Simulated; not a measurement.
# SiC (Moissanite 3C) (F-43m): settings compared

Aim: see how the results for SiC (Moissanite 3C) move with the level of theory and the settings. Levels: RPBE+d4, PBEsol+D3(BJ), RPBE, B3LYP. Tasks: projected density of states, band structure.

All numbers are computed with an electronic-structure code; they aren't measurements. Logs are shortened: lines on timing, memory, paths and dates and some standing lists are left out, and cuts for length are marked.

**What was measured.**

From “Insight into the structural, elastic and electronic properties of a new orthorhombic 6O-SiC polytype”, 2020, pmc:7200658, for a bulk crystal of SiC: band gap 2.4 eV (indirect).

The results are compared with them further down.

## 1. The structure

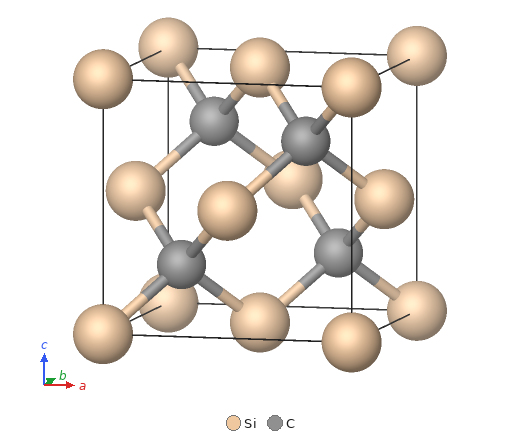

The structure, seen slightly off an axis (silicon light orange, carbon grey).

## 2. Projected density of states, RPBE+d4 (cell strained at random at fixed volume)

The input, run.py:

```python
import json

import ase.io
import numpy as np

import dft as az

atoms = ase.io.read("SiC.cif")
atoms.info.pop("occupancy", None)

calculation = (
    az.Crystal.from_ase(atoms)
    .calculation()
    .kpoints(8, 8, 8)
    .functional("rpbe", dispersion="d4")
    .pseudopotentials(kind="paw")
    .scf(extra_bands=6)
    .occupations(method="fixed")
    .density_of_states(energy_step=0.05, projected=True, nscf_kmesh=(12, 12, 12))
    .forces()
    .stress()
    .band_table(publish=True)
)
outcome = calculation.run(threads=2, events_out="events.jsonl")

report = outcome.report
for line in open("events.jsonl"):
    event = json.loads(line)
    if event["event"] == "scf_iter":
        d = event["data"]
        print(f"SCF {d['iter']:3d}  HF = {d['harris_foulkes_ev']:.6f} eV  dr2 = {d['dr2_ev']:.2e} eV")
    elif event["event"] in ("relax_step", "md_step"):
        d = event["data"]
        print(f"{event['event']} {d['step']:3d}  E = {d['lagrangian_ev']:.6f} eV")
np.set_printoptions(precision=5, suppress=True, linewidth=110)
print("converged:", report["converged"], "after", report["n_iterations"], "iterations")
print(f"free energy {report['free_energy_ev']:.6f} eV, Fermi level {report['fermi_energy_ev']:.4f} eV")
for key in ("band_edges_ev", "magnetization_mub", "site_moments_mub", "site_moments_nc_mub", "forces_ev_ang",
                "stress_gpa"):
    if report.get(key) is not None:
        print(key, np.array(report[key]), sep="\n")
```

The input, SiC.cif:

```cif
data_SiC
_cell_length_a 3.07616038
_cell_length_b 3.11472646
_cell_length_c 3.07528096
_cell_angle_alpha 59.44514769
_cell_angle_beta 59.97056854
_cell_angle_gamma 59.68164725
_space_group_name_H-M_alt 'P1'
_space_group_name_Hall 'P 1'
_space_group_IT_number 1
loop_
_space_group_symop_operation_xyz
'x,y,z'
loop_
_atom_site_label
_atom_site_type_symbol
_atom_site_symmetry_multiplicity
_atom_site_Wyckoff_symbol
_atom_site_fract_x
_atom_site_fract_y
_atom_site_fract_z
_atom_site_occupancy
Si1 Si 1 a 0.0000000000 0.0000000000 0.0000000000 1
C1 C 1 a 0.7500000000 0.7500000000 0.7500000000 1
```

Potentials or basis: built-in PAW.

On the command line:

```
> python run.py
```

Output:

```text
DeckWarning: basis.ecutwfc = 420 eV, auto-derived from the records' recommended cutoffs: set by Si (normal level)
PlacementWarning: RAYON_NUM_THREADS=2 ignored (pool sized by the plan → 2); use plan(threads=…)
SCF   1  HF = -892.893719 eV  dr2 = 1.32e-03 eV
SCF   2  HF = -892.893502 eV  dr2 = 1.77e-04 eV
SCF   3  HF = -892.893488 eV  dr2 = 2.37e-05 eV
SCF   4  HF = -892.893497 eV  dr2 = 4.63e-07 eV
SCF   5  HF = -892.893498 eV  dr2 = 2.53e-08 eV
SCF   6  HF = -892.893498 eV  dr2 = 1.64e-10 eV
converged: True after 6 iterations
free energy -892.893498 eV, Fermi level 9.6390 eV
band_edges_ev
[ 9.63902 10.87186]
magnetization_mub
0.0
forces_ev_ang
[[-0.06482  0.03482 -0.08484]
 [ 0.06482 -0.03482  0.08484]]
stress_gpa
[[-3.42727 -2.51377 -0.18581]
 [-2.51377 -6.66527 -0.37012]
 [-0.18581 -0.37012 -0.38077]]
```

dos.tsv:

```text
# E-E_F[eV]	g_bin_mean(E)[states/eV]	N(E)
# format = dft-dos/2
# fermi_ev = 9.639016
# fermi_mp_grid = 12 12 12
# fermi_mp_shift = 0 0 0
# nscf_kmesh_grid = 12 12 12
# nscf_kmesh_shift = 0 0 0
# g_bin_mean(E): the states in a bin one row spacing wide, centred on E, divided by that spacing. States that the method places at a single energy (under output.dos.method: tetrahedron, those of a tetrahedron whose four corners have one energy) are counted whole in the row whose bin holds that energy (on the edge of two bins, in the lower row). The sum of g_bin_mean over a run of rows, times the row spacing, is the number of states from half a spacing under the first of them to half a spacing over the last (a plain sum, not the trapezoid rule).
-15.991032	0.000000e0	0.000000e0
-15.941032	0.000000e0	0.000000e0
-15.891032	0.000000e0	0.000000e0
-15.841032	0.000000e0	0.000000e0
-15.791032	0.000000e0	0.000000e0
-15.741032	0.000000e0	0.000000e0
[... 725 lines left out ...]
20.558968	0.000000e0	2.000000e1
20.608968	0.000000e0	2.000000e1
```

pdos.tsv:

```text
# format = dft-pdos/7
# g_bin_mean(E): the states in a bin one row spacing wide, centred on E, divided by that spacing. States that the method places at a single energy (under output.dos.method: tetrahedron, those of a tetrahedron whose four corners have one energy) are counted whole in the row whose bin holds that energy (on the edge of two bins, in the lower row). The sum of g_bin_mean over a run of rows, times the row spacing, is the number of states from half a spacing under the first of them to half a spacing over the last (a plain sum, not the trapezoid rule).
# In this file a state enters a block with its share in what the block's header names, not whole (its projection on it, or on datasets made for the crystal an estimate of its charge with that l in the spheres of the block's sites), and under output.dos.method: tetrahedron states that the mesh does not resolve from one another share a weight, wholly or in part: but for these the sum of a block's g_bin_mean over a run of rows, times the row spacing, is the block's share of the states in those rows' bins. The shares of one state add up to no more than one, with a site that stands in two lists taken from one of them.
# Behind its l a block's header has the name that the species' file or projection atom gives the shell on which the block projects (l=1_3P). A block holds that shell's share alone: where a species is projected on a semicore shell alone of an l (copper's 3P), what the valence states have of that l is in no block.
# The columns named for an orbital (pz, dxy) are the curves of the shell's orbitals. An orbital is a real harmonic (pz is z/r, dz2 is (3z2-r2)/r2; the quick start lists them all) on the Cartesian axes of the frame in which crystal.lattice lays the cell: that of its vectors as typed, or the given cell's a along x, b in the xy plane and c towards positive z where the lattice is given by a Bravais shorthand or by lengths and angles. With two spin channels it has two columns, _up and _dn. A row's orbitals add up to the shell's g_bin_mean or, where the shell has blocks with a j, to the sum of theirs. Such a shell has its orbitals in a block of their own, whose first line closes on the word orbitals and which has no g_bin_mean; if the projectors of the two j differ, the curve of an orbital there holds a part of the shell's other orbitals, of either spin.
# site=0 l=0_3S
# E-E_F[eV]	g_bin_mean(E)[states/eV]
# fermi_ev = 9.639016
# fermi_mp_grid = 12 12 12
# fermi_mp_shift = 0 0 0
# nscf_kmesh_grid = 12 12 12
# nscf_kmesh_shift = 0 0 0
-15.991032	0.000000e0
-15.941032	0.000000e0
-15.891032	0.000000e0
-15.841032	0.000000e0
-15.791032	0.000000e0
-15.741032	0.000000e0
[... 725 lines left out ...]
20.558968	0.000000e0
20.608968	0.000000e0

# site=0 l=1_3P
# E-E_F[eV]	g_bin_mean(E)[states/eV]	pz	px	py
# fermi_ev = 9.639016
# fermi_mp_grid = 12 12 12
# fermi_mp_shift = 0 0 0
# nscf_kmesh_grid = 12 12 12
# nscf_kmesh_shift = 0 0 0
-15.991032	0.000000e0	0.000000e0	0.000000e0	0.000000e0
-15.941032	0.000000e0	0.000000e0	0.000000e0	0.000000e0
-15.891032	0.000000e0	0.000000e0	0.000000e0	0.000000e0
-15.841032	0.000000e0	0.000000e0	0.000000e0	0.000000e0
-15.791032	0.000000e0	0.000000e0	0.000000e0	0.000000e0
-15.741032	0.000000e0	0.000000e0	0.000000e0	0.000000e0
[... 725 lines left out ...]
20.558968	0.000000e0	0.000000e0	0.000000e0	0.000000e0
20.608968	0.000000e0	0.000000e0	0.000000e0	0.000000e0

# site=1 l=0_2S
# E-E_F[eV]	g_bin_mean(E)[states/eV]
# fermi_ev = 9.639016
# fermi_mp_grid = 12 12 12
# fermi_mp_shift = 0 0 0
# nscf_kmesh_grid = 12 12 12
# nscf_kmesh_shift = 0 0 0
-15.991032	0.000000e0
-15.941032	0.000000e0
-15.891032	0.000000e0
-15.841032	0.000000e0
-15.791032	0.000000e0
-15.741032	0.000000e0
[... 725 lines left out ...]
20.558968	0.000000e0
20.608968	0.000000e0

# site=1 l=1_2P
# E-E_F[eV]	g_bin_mean(E)[states/eV]	pz	px	py
# fermi_ev = 9.639016
# fermi_mp_grid = 12 12 12
# fermi_mp_shift = 0 0 0
# nscf_kmesh_grid = 12 12 12
# nscf_kmesh_shift = 0 0 0
-15.991032	0.000000e0	0.000000e0	0.000000e0	0.000000e0
-15.941032	0.000000e0	0.000000e0	0.000000e0	0.000000e0
-15.891032	0.000000e0	0.000000e0	0.000000e0	0.000000e0
-15.841032	0.000000e0	0.000000e0	0.000000e0	0.000000e0
-15.791032	0.000000e0	0.000000e0	0.000000e0	0.000000e0
-15.741032	0.000000e0	0.000000e0	0.000000e0	0.000000e0
[... 725 lines left out ...]
20.558968	0.000000e0	0.000000e0	0.000000e0	0.000000e0
20.608968	0.000000e0	0.000000e0	0.000000e0	0.000000e0
```

Wall time 12 s (2 threads of Arm Neoverse V1, shared host); peak memory 0.47 GiB.

What came out:

- Free energy: -892.8935 eV
- Pressure: -3.5 GPa
- Largest force: 0.112 eV/Å
- Band gap on the k mesh: 1.23 eV, indirect (least direct gap 4.47 eV)

Forces on the atoms (eV/Å):
```
Si  -0.065  0.035 -0.085
C    0.065 -0.035  0.085
```

Stress tensor (GPa, compression positive):
```
-3.43 -2.51 -0.19
-2.51 -6.67 -0.37
-0.19 -0.37 -0.38
```

States per cell in windows of 1 eV (zero at the valence-band top; states under -8 eV left out):
| from (eV) | total | C 2p | Si 3p | Si 3s | C 2s |
| --- | --- | --- | --- | --- | --- |
| -8.0 | 0.83 | 0.41 | 0.14 | 0.23 | 0.04 |
| -7.0 | 0.46 | 0.22 | 0.09 | 0.09 | 0.06 |
| -6.0 | 0.47 | 0.25 | 0.13 | 0.04 | 0.05 |
| -5.0 | 0.71 | 0.40 | 0.21 | 0.05 | 0.04 |
| -4.0 | 0.97 | 0.59 | 0.29 | 0.04 | 0.03 |
| -3.0 | 1.09 | 0.73 | 0.30 | 0.03 | 0.02 |
| -2.0 | 1.01 | 0.75 | 0.22 | 0.01 | 0.01 |
| -1.0 | 0.37 | 0.31 | 0.05 | 0.00 | 0.00 |
| 0.0 | 0.00 | 0.00 | 0.00 | 0.00 | 0.00 |
| 1.0 | 0.03 | 0.00 | 0.01 | 0.00 | 0.01 |
| 2.0 | 0.15 | 0.02 | 0.07 | 0.00 | 0.03 |
| 3.0 | 0.30 | 0.05 | 0.13 | 0.01 | 0.05 |
| 4.0 | 0.64 | 0.14 | 0.26 | 0.04 | 0.05 |
| 5.0 | 0.81 | 0.14 | 0.29 | 0.12 | 0.09 |
| 6.0 | 0.51 | 0.08 | 0.15 | 0.10 | 0.06 |
| 7.0 | 1.42 | 0.20 | 0.52 | 0.22 | 0.15 |

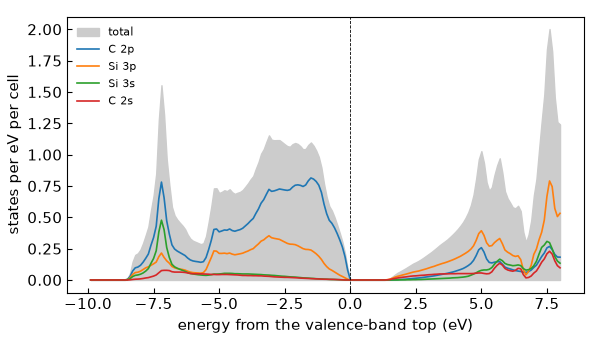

Density of states, up to where the computed bands end.

Caveat: the potentials were made for another functional, which shifts forces and pressure. A k mesh can miss the band edges.

## 3. Projected density of states, PBEsol+D3(BJ)

run.py: that of step 2 with these lines changed.

```diff
@@ -7,4 +7,3 @@
 
-atoms = ase.io.read("SiC.cif")
-atoms.info.pop("occupancy", None)
+atoms = ase.io.read("SiC.xyz")
 
@@ -13,8 +12,8 @@
     .calculation()
-    .kpoints(8, 8, 8)
-    .functional("rpbe", dispersion="d4")
-    .pseudopotentials(kind="paw")
+    .kpoints(10, 10, 10)
+    .functional("pbesol", dispersion="d3bj")
+    .pseudopotentials(kind="nc", accuracy="standard", xc_functional="pbesol")
     .scf(extra_bands=6)
-    .occupations(method="fixed")
-    .density_of_states(energy_step=0.05, projected=True, nscf_kmesh=(12, 12, 12))
+    .occupations(method="gaussian", width=0.05)
+    .density_of_states(energy_step=0.05, projected=True, nscf_kmesh=(15, 15, 15))
     .forces()
```

The input, SiC.xyz:

```xyz
2
Lattice="0.0000000000 2.1790000000 2.1790000000 2.1790000000 0.0000000000 2.1790000000 2.1790000000 2.1790000000 0.0000000000" Properties=species:S:1:pos:R:3 pbc="T T T"
Si     0.0000000000      0.0000000000      0.0000000000
C      3.2685000000      3.2685000000      3.2685000000
```

Potentials or basis: PseudoDojo PBEsol.

On the command line:

```
> python run.py
```

Output:

```text
DeckWarning: basis.ecutwfc = 1115.666836 eV, auto-derived from the records' recommended cutoffs: set by C (normal level)
PlacementWarning: RAYON_NUM_THREADS=2 ignored (pool sized by the plan → 2); use plan(threads=…)
SCF   1  HF = -281.102803 eV  dr2 = 4.78e+00 eV
SCF   2  HF = -279.651368 eV  dr2 = 2.96e-01 eV
SCF   3  HF = -279.572692 eV  dr2 = 3.60e-02 eV
SCF   4  HF = -279.566250 eV  dr2 = 1.64e-04 eV
SCF   5  HF = -279.566302 eV  dr2 = 2.54e-06 eV
SCF   6  HF = -279.566305 eV  dr2 = 8.48e-08 eV
SCF   7  HF = -279.566305 eV  dr2 = 8.77e-10 eV
converged: True after 7 iterations
free energy -279.566305 eV, Fermi level 10.0590 eV
band_edges_ev
[ 9.43877 10.67916]
magnetization_mub
0.0
forces_ev_ang
[[-0.  0.  0.]
 [ 0. -0.  0.]]
stress_gpa
[[-3.86977 -0.      -0.     ]
 [-0.      -3.86977  0.     ]
 [ 0.       0.      -3.86977]]
```

dos.tsv:

```text
# E-E_F[eV]	g_bin_mean(E)[states/eV]	N(E)
# format = dft-dos/2
# fermi_ev = 10.059887
# fermi_mp_grid = 15 15 15
# fermi_mp_shift = 0 0 0
# nscf_kmesh_grid = 15 15 15
# nscf_kmesh_shift = 0 0 0
# g_bin_mean(E): the states in a bin one row spacing wide, centred on E, divided by that spacing. States that the method places at a single energy (under output.dos.method: tetrahedron, those of a tetrahedron whose four corners have one energy) are counted whole in the row whose bin holds that energy (on the edge of two bins, in the lower row). The sum of g_bin_mean over a run of rows, times the row spacing, is the number of states from half a spacing under the first of them to half a spacing over the last (a plain sum, not the trapezoid rule).
-16.555149	0.000000e0	0.000000e0
-16.505149	0.000000e0	0.000000e0
-16.455149	0.000000e0	0.000000e0
-16.405149	0.000000e0	0.000000e0
-16.355149	0.000000e0	0.000000e0
-16.305149	0.000000e0	0.000000e0
[... 718 lines left out ...]
19.644851	0.000000e0	2.000000e1
19.694851	0.000000e0	2.000000e1
```

pdos.tsv:

```text
# format = dft-pdos/7
# g_bin_mean(E): the states in a bin one row spacing wide, centred on E, divided by that spacing. States that the method places at a single energy (under output.dos.method: tetrahedron, those of a tetrahedron whose four corners have one energy) are counted whole in the row whose bin holds that energy (on the edge of two bins, in the lower row). The sum of g_bin_mean over a run of rows, times the row spacing, is the number of states from half a spacing under the first of them to half a spacing over the last (a plain sum, not the trapezoid rule).
# In this file a state enters a block with its share in what the block's header names, not whole (its projection on it, or on datasets made for the crystal an estimate of its charge with that l in the spheres of the block's sites), and under output.dos.method: tetrahedron states that the mesh does not resolve from one another share a weight, wholly or in part: but for these the sum of a block's g_bin_mean over a run of rows, times the row spacing, is the block's share of the states in those rows' bins. The shares of one state add up to no more than one, with a site that stands in two lists taken from one of them.
# Behind its l a block's header has the name that the species' file or projection atom gives the shell on which the block projects (l=1_3P). A block holds that shell's share alone: where a species is projected on a semicore shell alone of an l (copper's 3P), what the valence states have of that l is in no block.
[... 2213 lines left out ...]
-16.405149	0.000000e0	0.000000e0	0.000000e0	0.000000e0
-16.355149	0.000000e0	0.000000e0	0.000000e0	0.000000e0
-16.305149	0.000000e0	0.000000e0	0.000000e0	0.000000e0
[... 718 lines left out ...]
19.644851	0.000000e0	0.000000e0	0.000000e0	0.000000e0
19.694851	0.000000e0	0.000000e0	0.000000e0	0.000000e0
```

Run time: 7.2 s. Hardware: 2 threads of Arm Neoverse V1, shared host; peak memory 0.43 GiB.

What came out:

| Property | Result |
| --- | --- |
| Free energy | -279.5663 eV |
| Pressure | -3.9 GPa |
| Band gap on the k mesh | 1.24 eV, indirect (least direct gap 4.46 eV) |

Levels at points of the mesh, in eV from the valence-band top:
```tsv
k point	band 2	band 3	band 4	band 5	band 6	band 7
(0.00, 0.00, 0.00)	0.00	0.00	0.00	6.17	7.24	7.24
(0.00, 0.00, -0.50)	-8.61	-1.06	-1.06	5.36	7.14	7.14
(0.00, -0.50, -0.50)	-7.84	-3.22	-3.22	1.24	4.20	13.92
```

States per cell in windows of 0.5 eV (zero at the valence-band top; states under -8 eV left out):
```csv
from (eV),total,C 2p,Si 3p,Si 3s,C 2s
-8.0,0.21,0.11,0.05,0.04,0.01
-7.5,0.57,0.29,0.09,0.16,0.03
-7.0,0.29,0.14,0.06,0.06,0.03
-6.5,0.19,0.09,0.04,0.03,0.03
-6.0,0.16,0.08,0.03,0.02,0.02
-5.5,0.32,0.17,0.10,0.02,0.02
-5.0,0.34,0.19,0.10,0.02,0.02
-4.5,0.36,0.21,0.11,0.02,0.02
-4.0,0.40,0.24,0.12,0.02,0.02
-3.5,0.52,0.32,0.16,0.02,0.02
-3.0,0.55,0.35,0.16,0.02,0.01
-2.5,0.53,0.36,0.14,0.01,0.01
-2.0,0.52,0.37,0.12,0.01,0.01
-1.5,0.51,0.38,0.10,0.01,0.00
-1.0,0.30,0.24,0.05,0.00,0.00
-0.5,0.15,0.13,0.01,0.00,0.00
0.0,0.00,0.00,0.00,0.00,0.00
0.5,0.00,0.00,0.00,0.00,0.00
1.0,0.00,0.00,0.00,0.00,0.00
1.5,0.03,0.00,0.02,0.00,0.01
2.0,0.06,0.01,0.03,0.00,0.02
2.5,0.09,0.01,0.04,0.00,0.02
3.0,0.13,0.02,0.06,0.01,0.02
3.5,0.17,0.03,0.08,0.01,0.03
4.0,0.24,0.05,0.10,0.01,0.03
4.5,0.40,0.10,0.15,0.03,0.03
5.0,0.41,0.08,0.15,0.05,0.03
5.5,0.40,0.06,0.13,0.08,0.06
6.0,0.28,0.04,0.09,0.06,0.04
6.5,0.23,0.04,0.06,0.05,0.02
7.0,0.65,0.09,0.21,0.12,0.07
7.5,0.77,0.10,0.32,0.10,0.08
```

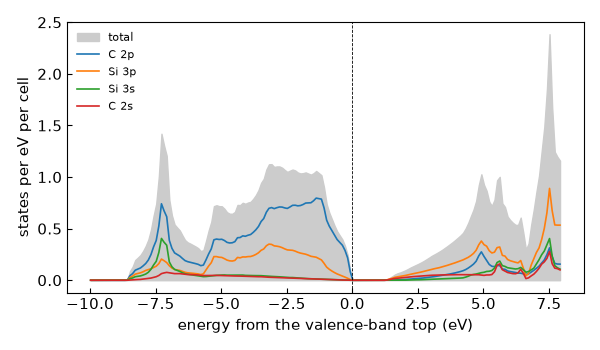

Density of states, up to where the computed bands end.

(Continued in part 2 of 2.)
